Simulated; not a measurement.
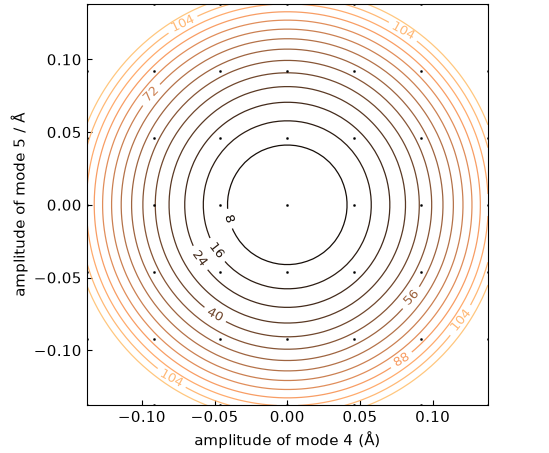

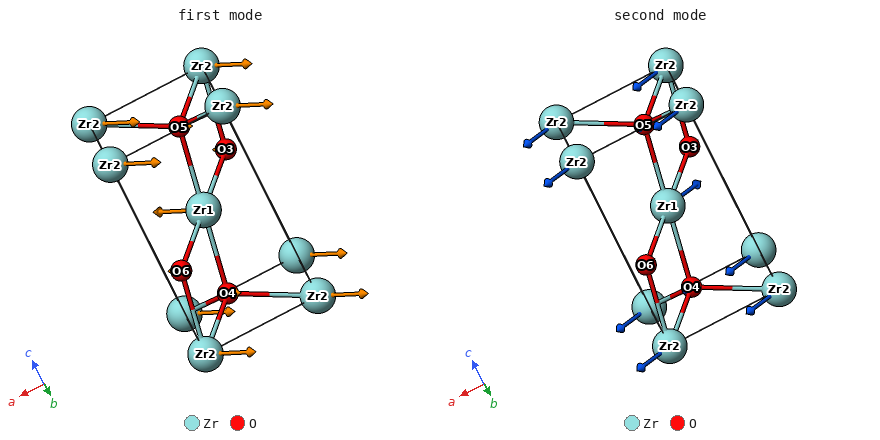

Energy landscape of ZrO2 (Fm-3m, No. 225; 6 atoms in the cell). 
- The energy is mapped over two normal modes frozen in (zone-centre modes of the 6-atom cell of this scan, which folds in the wave vector (0, 0, 1/2) of the primitive cell).
- The first coordinate is: amplitude of mode 4 (118 cm⁻¹), largest displacement; the second: amplitude of mode 5 (118 cm⁻¹), largest displacement.
- Nothing is relaxed (the cell and all other modes fixed).
- The grid has 7 × 7 points; 25 points were computed and 24 follow by symmetry.
- Points are written as (first, second).
- Energies are in meV per cell, from the lowest grid point.
- Method: DFT PBEsol, scalar-relativistic, plane waves, PAW. Settings: cutoff 520 eV, k-mesh 9×9×8 in the order of the run's cell vectors, gaussian smearing 0.05 eV, no spin polarisation.

Drawn: contour lines labelled in meV (none above 112), dots at the grid points. Between grid points the surface is interpolated. The second picture is the structure at the lowest point

Question: Summarise what can be read from the map.

Answer: The lowest grid point is at (0.000 Å, 0.000 Å). No other kind of well shows on this grid. The highest grid point, (−0.138 Å, 0.138 Å), lies 203 meV above the lowest. The gap on the k-mesh is 3.4 eV at the lowest point and runs from 3.4 to 3.6 eV over the map.

The input of one point:

```yaml
crystal:
  lattice:
    - [0.0, -2.532109735, -2.532109735]
    - [-2.532109735, 0.0, -2.532109735]
    - [2.532109735, 2.532109735, -5.06421947]
  atoms:
    - { symbol: Zr, position: [0.5, 0.5, 0.5] }
    - { symbol: Zr, position: [0.0, 1.0, 0.0] }
    - { symbol: O, position: [0.125, 0.125, 0.625] }
    - { symbol: O, position: [0.625, 0.625, 0.125] }
    - { symbol: O, position: [0.375, 0.375, 0.875] }
    - { symbol: O, position: [0.875, 0.875, 0.375] }
basis:
  ecutwfc: 520.0
kpoints:
  mp_grid: { grid: [9, 9, 8] }
hamiltonian:
  xc: pbesol
  pseudopotentials: { kind: paw, paw: { folder: soft_1 } }
scf:
  occupations: { method: gaussian, width: 0.05 }
output:
  forces: true
  stress: true
  eigenvalues: true
```

Each point was launched as `dft run input.yaml --threads 2 --pin off --max-ram 4096MiB --backend cpu --events-out ev --progress --plain --runs-dir out`. Time for the 25 points that were run: 21 min on 2 threads of Arm Neoverse N1, with other jobs on the host.
